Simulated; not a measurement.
## Geometry relaxation of CuSb6Te8 (part 1 of 3)

The run: geometry relaxation of CuSb6Te8 (slab, 15 atoms in the cell). Method and program: DFT PBE, scalar-relativistic, plane waves, PAW.

The structure derives from an entry of the Crystallography Open Database. The run did not end well. The input holds or restrains some coordinates. Forces given for the steps count only the free coordinates. It belongs to a series of runs on one base structure; here: Cu put at a hollow Sb-Te-Te site.

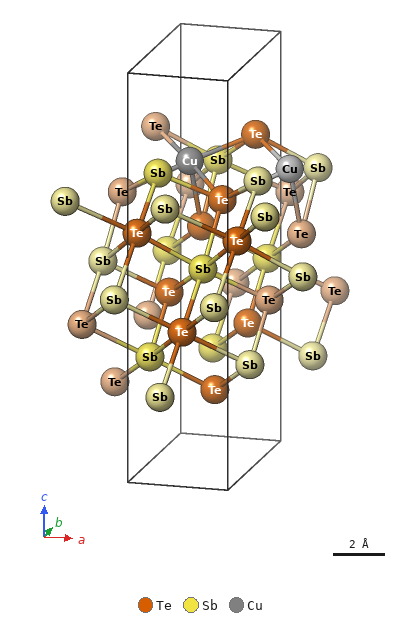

The structure as given in the input (ball-and-stick view of the cell of the calculation, with the vacuum cut short, seen slightly off an axis; neighbours outside the cell are drawn fainter). An atom can appear more than once, as a periodic image.

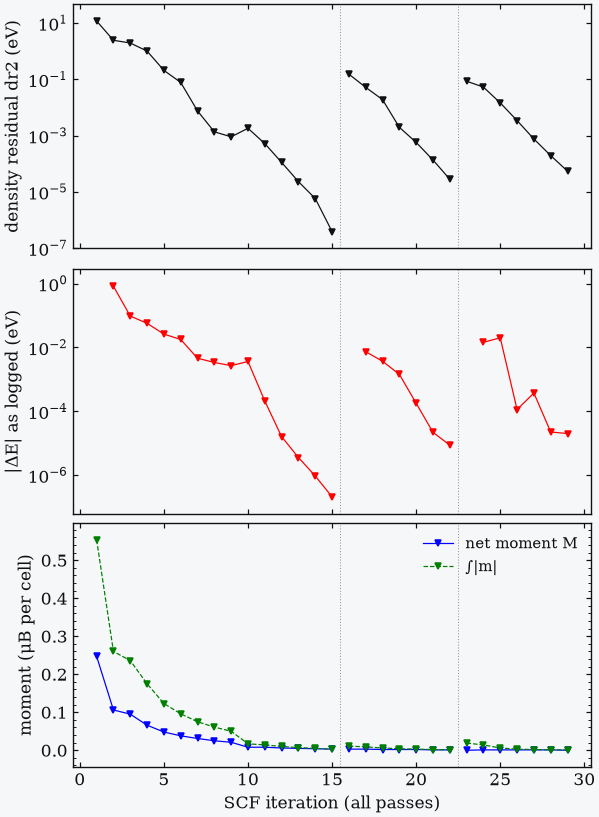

Convergence of the self-consistent field: density residual dr2, size of the energy change and magnetic moment against the SCF iteration. Dotted lines part the SCF passes that the log prints in full. The net moment goes from 0.2 to 0.0 μB per cell, and ∫|m| falls to zero.

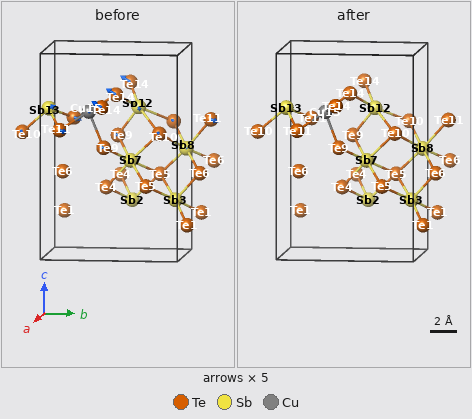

Before (left) and after (right) the restrained relaxation, at one scale (ball-and-stick view of the cell of the calculation, with the vacuum cut short (origin shifted), with bonded neighbours outside it, seen slightly off an axis). The blue arrows give the displacements, magnified 5 times. The run was cut off at its time limit before the relaxation converged, so the last structure is only a point on the way. After 1 geometry step the energy has fallen by 11.6 meV per atom. Largest force component: 0.67 eV/Å at the start, 0.49 eV/Å at the end. The atom that moves furthest is Te14 (0.19 Å). Largest moves by element: Te 0.19 Å, Sb 0.13 Å, Cu 0.04 Å. The cell stays as it was. Among the contacts that change: Sb12–Te14 2.889 → 3.057 Å, Te10–Sb13 2.991 → 3.127 Å, Te10–Sb12 3.483 → 3.401 Å, Te9–Cu15 3.098 → 3.033 Å. Among the angles that change: Te14–Sb12–Te14 97.3° → 90.3°, Sb12–Te14–Sb12 97.3° → 90.3°, Te9–Cu15–Te14 95.0° → 99.8°. (Atoms are counted from 1 in the order of the input.)

The input and output of the run follow.

**Input**
```yaml
crystal:
  lattice:
    - [4.336261751, 0.0, 0.0]
    - [-2.1681308755, 10.5852839714, 0.0]
    - [0.0, 0.0, 28.5743630991]
  atoms:
    - { symbol: Te, position: [0.6802111839, 0.3604223678, 0.2974694473] }
    - { symbol: Sb, position: [0.4135978452, 0.8271956903, 0.320993833] }
    - { symbol: Sb, position: [0.1073787968, 0.2147575936, 0.3480127924] }
    - { symbol: Te, position: [0.8407654581, 0.6815309162, 0.3715371781] }
    - { symbol: Te, position: [0.520976642, 0.041953284, 0.3997534535] }
    - { symbol: Te, position: [0.2011878259, 0.4023756518, 0.4279697291] }
    - { symbol: Sb, position: [0.9345744872, 0.8691489743, 0.4514941147] }
    - { symbol: Sb, position: [0.6218377345, 0.2437209165, 0.47682397] }
    - { symbol: Te, position: [0.3584248533, 0.7168147106, 0.5018720502] }
    - { symbol: Te, position: [0.0451671852, 0.090371762, 0.5320598623] }
    - { symbol: Te, position: [0.7161783715, 0.4327270012, 0.5632914461] }
    - { symbol: Sb, position: [0.4385390793, 0.8773823134, 0.5856282185] }
    - { symbol: Sb, position: [0.147369538, 0.2950088501, 0.6042633561] }
    - { symbol: Te, position: [0.8783387987, 0.7569652782, 0.6353442136] }
    - { symbol: Cu, position: [0.3013490451, 0.6029798022, 0.6017476642], spin: 1.0 }
basis:
  ecutwfc: 420
kpoints:
  mp_grid: { grid: [7, 3, 1] }
hamiltonian:
  xc: pbe
scf:
  occupations: { method: gaussian, width: 0.05 }
output:
  forces: true
  eigenvalues: true
  populations: true
  write_density: true
  write_potential: true
  elf: true
  volumetric_format: npy
magnetization:
  spin_polarized: true
relax:
  adjacent_minimum: "off"
  f_tol: 0.03
  max_steps: 70
  constraints: [{ sites: [0, 1, 2, 3, 4, 5, 6] }]
efield:
  axis: 3
  dipole_correction: true
  ramp_width: 0.04
```

Run as:
```bash
dft run input.yaml --threads 4 --pin off --max-ram 10240MiB --backend cpu --events-out ev --progress --plain --runs-dir out
```

**Log**
```
Engine: dft, aarch64-unknown-linux-gnu
Pseudopotentials: kind: paw
Pseudopotential: Te, paw, valence charge 16, recommended cutoff 420 eV (normal), Te.paw
Pseudopotential: Sb, paw, valence charge 15, recommended cutoff 420 eV (normal), Sb.paw
Pseudopotential: Cu, paw, valence charge 19, recommended cutoff 420 eV (normal), Cu.paw
Functional definition: PBE
  parameter kappa = 0.804
  parameter beta = 0.06672455060314922
  exchange = pbe_x(kappa = kappa, mu = beta*pi^2/3)
  correlation = pbe_c(beta = beta)
Crystal: 15 atoms, lattice volume = 1311.579 Å³
Basis set: ecut = 420 eV, 25591 PW (Γ), exchange–correlation on 60×150×384 points (8 copies of the dense FFT grid, shifted against one another)
Bands: 143, of which v1, the nominal top of the filled ones, is band 119 counted from 1 (118 counted from 0)
Symmetry: 1 space group operations
k-points: 11 of 21 (time reversal used)
Non-local potential: Te, projectors of the file, l = 0: 2, l = 1: 2, l = 2: 2, l = 3: 2
Non-local potential: Sb, projectors of the file, l = 0: 2, l = 1: 2, l = 2: 2, l = 3: 2
Non-local potential: Cu, projectors of the file, l = 0: 3, l = 1: 2, l = 2: 3, l = 3: 1
PAW form: soft (Blöchl's): semilocal exchange-correlation on the pseudo side does not see the compensation charge
PAW one-centre angular grid: Te, 590 points (default); XC on 64 Gauss nodes
PAW one-centre angular grid: Sb, 590 points (default); XC on 64 Gauss nodes
PAW one-centre angular grid: Cu, 590 points (default); XC on 64 Gauss nodes
Initial density: superposition of atomic densities (neutral atoms: chi_scale 0, normalization atom)
Starting moments: Σ|m| = 1 μB on 1 of 15 sites
Initial wavefunctions: pseudopotential atomic-orbital guess
Functional: x = pbe(κ = 0.804, μ = 0.2195149727645171), c = pbe(β = 0.06672455060314922)
SCF iter   1: F=—  HF=-101370.979908 eV  |F-HF|=—  |Δ(HF+E_count)|=         —  Δρ=2.15e-2 (↑2.15e-2 ↓7.00e-3)  dr2=1.17e1  dr2_m=8.06e-1  M=0.247 μB ∫|m|=0.554 μB  β_m=0.30  ethr=3.10e-3  p=0.000 e·Å  D=6.14e-7 V/Å  ΔV_dip=-0.00 eV  dr2_dipole=8.34e-1  V_vac-E_F(+/−)=4.30/4.30 eV  ⟨swp⟩=10.4  Hψ=14564  notcnv=0  defer=67
efield: sawtooth ramp at fractional position 0.9464 (placed from the atoms, in the widest stretch of the axis that holds none; the zero of the levels goes with the place), width 0.0400; the density the first Hamiltonian is built on has a dipole p = 0.000 e·Å; the dipole correction subtracts the counter field D = 6.14e-7 V/Å, which shifts the + side's vacuum level by -0.00 eV against the − side's; the planar-averaged density in the ramp window peaks in size at 1.1e-6 e/Å³
preconditioner: auto → LDOS  [metal: Δε(μ)=0.009 eV  Ē_g=7.536 eV  σ=0.050 eV  W_gap=0.10  n_scr=196 (ndim 8)  ℏωp=9.7 eV  f_vac=0.584  D(μ)=8.27/eV (n_scr^D=26)]
spin=Collinear: LDOS preconditioning applied to the charge; magnetization (m = ρ↑ − ρ↓) channel mixes plain (no charge-response kernel on spin).
SCF iter   2: F=—  HF=-101370.159427 eV  |F-HF|=—  |Δ(HF+E_count)|=   8.20e-1  Δρ=1.21e-2 (↑1.21e-2 ↓6.97e-3)  dr2=2.42e0  dr2_m=9.28e-1  M=0.106 μB ∫|m|=0.260 μB  β_m=0.30  ethr=3.10e-3  p=0.031 e·Å  D=4.27e-3 V/Å  ΔV_dip=-0.12 eV  dr2_dipole=2.83e-1  V_vac-E_F(+/−)=4.30/4.42 eV  ⟨swp⟩=2.0  Hψ=4077  notcnv=0  defer=347  κ⁻¹=1.0e0(r=1)
SCF iter   3: F=—  HF=-101370.063402 eV  |F-HF|=—  |Δ(HF+E_count)|=   9.60e-2  Δρ=1.10e-2 (↑1.10e-2 ↓2.99e-3)  dr2=1.94e0  dr2_m=5.04e-1  M=0.095 μB ∫|m|=0.236 μB  β_m=0.30  ethr=1.02e-3  p=0.071 e·Å  D=9.81e-3 V/Å  ΔV_dip=-0.28 eV  dr2_dipole=1.71e-1  V_vac-E_F(+/−)=4.19/4.48 eV  ⟨swp⟩=2.0  Hψ=3398  notcnv=0  defer=352  κ⁻¹=1.1e-1(r=2)
SCF iter   4: F=—  HF=-101370.006682 eV  |F-HF|=—  |Δ(HF+E_count)|=   5.67e-2  Δρ=8.00e-3 (↑8.00e-3 ↓2.79e-3)  dr2=1.00e0  dr2_m=3.21e-1  M=0.066 μB ∫|m|=0.175 μB  β_m=0.30  ethr=8.18e-4  p=0.095 e·Å  D=1.31e-2 V/Å  ΔV_dip=-0.38 eV  dr2_dipole=7.77e-2  V_vac-E_F(+/−)=4.13/4.51 eV  ⟨swp⟩=1.5  Hψ=3138  notcnv=0  defer=352  κ⁻¹=4.2e-3(r=3)
SCF iter   5: F=—  HF=-101369.980585 eV  |F-HF|=—  |Δ(HF+E_count)|=   2.61e-2  Δρ=5.10e-3 (↑5.10e-3 ↓3.34e-3)  dr2=2.07e-1  dr2_m=2.08e-1  M=0.048 μB ∫|m|=0.123 μB  β_m=0.30  ethr=4.24e-4  p=0.105 e·Å  D=1.45e-2 V/Å  ΔV_dip=-0.41 eV  dr2_dipole=3.07e-2  V_vac-E_F(+/−)=4.08/4.49 eV  ⟨swp⟩=2.1  Hψ=3605  notcnv=0  defer=371  κ⁻¹=5.9e-4(r=4)
SCF iter   6: F=—  HF=-101369.998238 eV  |F-HF|=—  |Δ(HF+E_count)|=   1.77e-2  Δρ=3.81e-3 (↑3.81e-3 ↓2.67e-3)  dr2=7.71e-2  dr2_m=1.22e-1  M=0.038 μB ∫|m|=0.096 μB  β_m=0.30  ethr=8.74e-5  p=0.120 e·Å  D=1.66e-2 V/Å  ΔV_dip=-0.47 eV  dr2_dipole=2.56e-3  V_vac-E_F(+/−)=4.05/4.52 eV  ⟨swp⟩=2.0  Hψ=3630  notcnv=0  defer=368  κ⁻¹=2.7e-4(r=5)
SCF iter   7: F=—  HF=-101370.002807 eV  |F-HF|=—  |Δ(HF+E_count)|=   4.57e-3  Δρ=2.57e-3 (↑2.57e-3 ↓2.31e-3)  dr2=7.51e-3  dr2_m=7.06e-2  M=0.031 μB ∫|m|=0.075 μB  β_m=0.30  ethr=3.25e-5  p=0.113 e·Å  D=1.55e-2 V/Å  ΔV_dip=-0.44 eV  dr2_dipole=1.06e-3  V_vac-E_F(+/−)=4.07/4.51 eV  ⟨swp⟩=2.0  Hψ=3680  notcnv=0  defer=368  κ⁻¹=1.8e-4(r=6)
SCF iter   8: F=—  HF=-101370.006178 eV  |F-HF|=—  |Δ(HF+E_count)|=   3.37e-3  Δρ=1.84e-3 (↑1.82e-3 ↓1.84e-3)  dr2=1.36e-3  dr2_m=4.00e-2  M=0.025 μB ∫|m|=0.061 μB  β_m=0.37  ethr=3.17e-6  p=0.113 e·Å  D=1.55e-2 V/Å  ΔV_dip=-0.44 eV  dr2_dipole=9.40e-6  V_vac-E_F(+/−)=4.07/4.52 eV  ⟨swp⟩=2.0  Hψ=3781  notcnv=0  defer=364
Mixer restart at iter 8: flushing history
spin-set hold released at iteration 8 (site moments contracting): the magnetisation degrees of freedom join the quasi-Newton model from the next iteration; the mixer history was flushed
SCF iter   9: F=—  HF=-101370.008861 eV  |F-HF|=—  |Δ(HF+E_count)|=   2.68e-3  Δρ=1.28e-3 (↑1.28e-3 ↓1.22e-3)  dr2=9.03e-4  dr2_m=1.86e-2  M=0.021 μB ∫|m|=0.050 μB  β_m=0.65  ethr=5.75e-7  p=0.112 e·Å  D=1.55e-2 V/Å  ΔV_dip=-0.44 eV  dr2_dipole=1.57e-5  V_vac-E_F(+/−)=4.07/4.51 eV  ⟨swp⟩=2.1  Hψ=4376  notcnv=0  defer=366
density mixer auto → msr1: a metal under ldos (density of states about μ 0.61 of a free-electron gas's, 196 screened modes)
SCF iter  10: F=—  HF=-101370.012485 eV  |F-HF|=—  |Δ(HF+E_count)|=   3.62e-3  Δρ=2.44e-4 (↑2.44e-4 ↓2.13e-4)  dr2=1.82e-3  dr2_m=8.61e-6  M=0.008 μB ∫|m|=0.017 μB  β_m=0.58  ethr=3.81e-7  p=0.112 e·Å  D=1.54e-2 V/Å  ΔV_dip=-0.44 eV  dr2_dipole=5.77e-7  V_vac-E_F(+/−)=4.07/4.52 eV  ⟨swp⟩=2.5  Hψ=4587  notcnv=0  defer=366
SCF iter  11: F=—  HF=-101370.012276 eV  |F-HF|=—  |Δ(HF+E_count)|=   2.09e-4  Δρ=1.41e-4 (↑8.80e-5 ↓1.41e-4)  dr2=5.19e-4  dr2_m=1.37e-5  M=0.008 μB ∫|m|=0.014 μB  β_m=0.59  ethr=3.81e-7  p=0.112 e·Å  D=1.55e-2 V/Å  ΔV_dip=-0.44 eV  dr2_dipole=1.67e-5  V_vac-E_F(+/−)=4.07/4.51 eV  ⟨swp⟩=2.0  Hψ=5429  notcnv=0  defer=366
SCF iter  12: F=—  HF=-101370.012292 eV  |F-HF|=—  |Δ(HF+E_count)|=   1.60e-5  Δρ=5.16e-5 (↑3.79e-5 ↓5.16e-5)  dr2=1.12e-4  dr2_m=1.78e-6  M=0.006 μB ∫|m|=0.010 μB  β_m=0.71  ethr=2.19e-7  p=0.112 e·Å  D=1.55e-2 V/Å  ΔV_dip=-0.44 eV  dr2_dipole=8.04e-6  V_vac-E_F(+/−)=4.07/4.52 eV  ⟨swp⟩=2.0  Hψ=5354  notcnv=0  defer=366
SCF iter  13: F=—  HF=-101370.012296 eV  |F-HF|=—  |Δ(HF+E_count)|=   3.55e-6  Δρ=1.60e-5 (↑1.45e-5 ↓1.60e-5)  dr2=2.32e-5  dr2_m=1.90e-7  M=0.005 μB ∫|m|=0.007 μB  β_m=0.61  ethr=4.72e-8  p=0.112 e·Å  D=1.55e-2 V/Å  ΔV_dip=-0.44 eV  dr2_dipole=1.85e-6  V_vac-E_F(+/−)=4.07/4.52 eV  ⟨swp⟩=2.0  Hψ=5411  notcnv=0  defer=366
SCF iter  14: F=—  HF=-101370.012295 eV  |F-HF|=—  |Δ(HF+E_count)|=   9.38e-7  Δρ=5.49e-6 (↑5.49e-6 ↓5.24e-6)  dr2=5.83e-6  dr2_m=7.84e-8  M=0.004 μB ∫|m|=0.005 μB  β_m=0.68  ethr=9.49e-9  p=0.112 e·Å  D=1.55e-2 V/Å  ΔV_dip=-0.44 eV  dr2_dipole=9.66e-7  V_vac-E_F(+/−)=4.07/4.52 eV  ⟨swp⟩=22.8  Hψ=29432  notcnv=0
SCF iter  15: F=-101370.012295 eV  HF=-101370.012295 eV  |F-HF|=3.65e-7  |Δ(HF+E_count)|=   2.08e-7  Δρ=2.04e-6 (↑1.62e-6 ↓2.04e-6)  dr2=3.91e-7  dr2_m=2.17e-8  M=0.003 μB ∫|m|=0.003 μB  ethr=2.46e-9  p=0.112 e·Å  D=1.55e-2 V/Å  ΔV_dip=-0.44 eV  dr2_dipole=1.01e-7  V_vac-E_F(+/−)=4.07/4.52 eV  ⟨swp⟩=13.8  Hψ=22520  notcnv=0
WARN: the starting moments were not kept: the SCF closed with an absolute magnetisation of 3.1e-3 μB, where they sum to 1 μB in size (1 site). That is at most 0.1 of that sum. Measured as dr2_m measures the in/out step, that magnetisation stands 1.7e-7 eV from none, at or under the dr2_threshold of 2.3e-5 eV: it is no larger than a step whose dr2_m would equal this threshold. The system may hold no moment; this SCF shows only that its start led to no more than that. To try another start: raise the starting moments (crystal.atoms[].spin, magnetization.per_species, magnetization.initial_magnetization, or on a non-collinear deck that types none of these the spinor_matrix: blocks that start its atoms; where the total moment is fixed, keep their sum and leave initial_magnetization as it is; typed ones take the place of any that the run laid by itself, positive ones on a crystal's lanthanoids without a Hubbard term where scf.initial_density.shell_occupations: [] is typed) or, if the notice of its spin-set hold's release reads "site moments contracting" or "site moments show no strong build", lengthen the hold (scf.mixing.spin_hold: { on: { confirm: 4 } }). Each may lead to a state that holds a moment. A second SCF, from the converged charge density, with the starting moments and any scf.initial_density.shell_occupations laid on it anew, would have followed, and was not run: the deck does not ask for one (magnetization.retry_lost_moments is false, the default). To let it run, set magnetization.retry_lost_moments: true and run the deck again, where that key's refused combinations let it; where memory then withholds it, that run's warning says so.
SCF 1 converged in 15 iterations: F = -101370.012295 eV  dr2 = 3.91e-7
  greatest PAW one-centre occupation: 1.000 electrons in one spin orbital (limit 2), on the Cu atom at site 14 (counted from 0), in its partial waves of l = 0
relax step   1: F+E_penalty+E_count = -101370.01229489 eV  Δ(F+E_penalty+E_count) = +0.000e0 eV  max|allowed force component| = 6.743e-1 eV/Å  Δτ_max = 0.0000 Å  (15 SCF iters, dr2 threshold 2.25e-5 eV, accepted)
Initial density: handed on by an earlier stage of this run
Starting moments: Σ|m| = 1 μB on 1 of 15 sites; this step starts from the density that it was given
Initial wavefunctions: those handed on with the density
iter 1 solved again at ethr=4.88e-5 eV; its pass at ethr=3.10e-3 eV (dr2=1.16e-1 eV) is discarded
```

The PBE relaxation behind this (15 atoms in its input) was stopped at its time limit after 9.7 min of wall time on 4 threads of Arm Neoverse V2, with a peak memory of 5.4 GiB. The host was shared, and the program was a development build.
